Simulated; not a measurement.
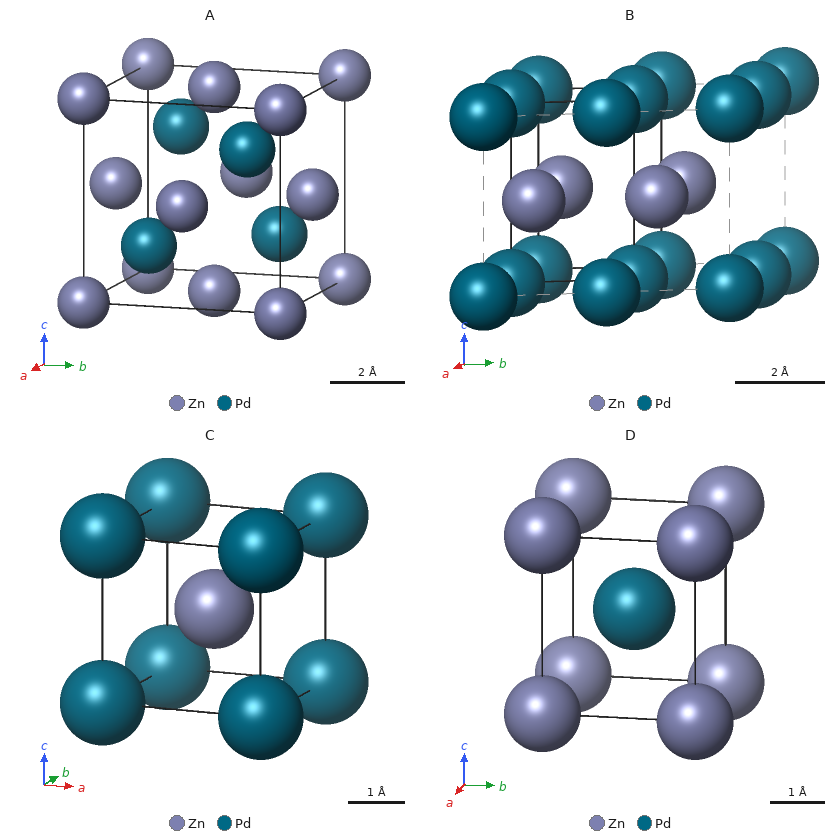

Four structures of ZnPd, each relaxed to rest (conventional cells in solid outline, small ones repeated, each panel with its own scale). Method: DFT PBE, scalar-relativistic, plane waves, PAW, without spin polarisation.

Question: What are the structures shown?

Answer: A: zinc blende (sphalerite type), F-43m; B: 2 atoms a cell on a primitive hexagonal lattice, P-6m2; C: caesium chloride (CsCl, B2) type, Pm-3m; D: 2 atoms a cell on a primitive tetragonal lattice, P4/mmm.

Question: Rank them by energy, lowest first.

Answer: D, then C (+12 meV/atom), B (+136 meV/atom) and A (+886 meV/atom), energies at zero smearing.

Question: Collect the results in a table.

Answer:
| panel | structure | E − E(lowest) (meV/atom) | volume (Å³/atom) | gap (eV) |
| --- | --- | --- | --- | --- |
| D | P4/mmm | 0 | 14.4 | metal |
| C | Pm-3m | 12 | 14.4 | metal |
| B | P-6m2 | 136 | 14.9 | metal |
| A | F-43m | 886 | 22.6 | metal |

Some of these may be structure types tried for this composition rather than known phases, and the most stable form need not be among them. Gaps are taken on the k-mesh, the band path or extra points of each run.

Time and hardware: 4 timed runs behind this (PBE cell relaxation; inputs of 2 atoms) took 22 s to 3.3 min of wall time each, on one thread of Arm Neoverse V1 (where recorded). Launch command of the longest: `dft run input.yaml --threads 1 --pin off --max-ram 2560MiB --backend cpu --events-out ev --progress --plain --runs-dir out`. Some hosts were shared, and the program was a development build.
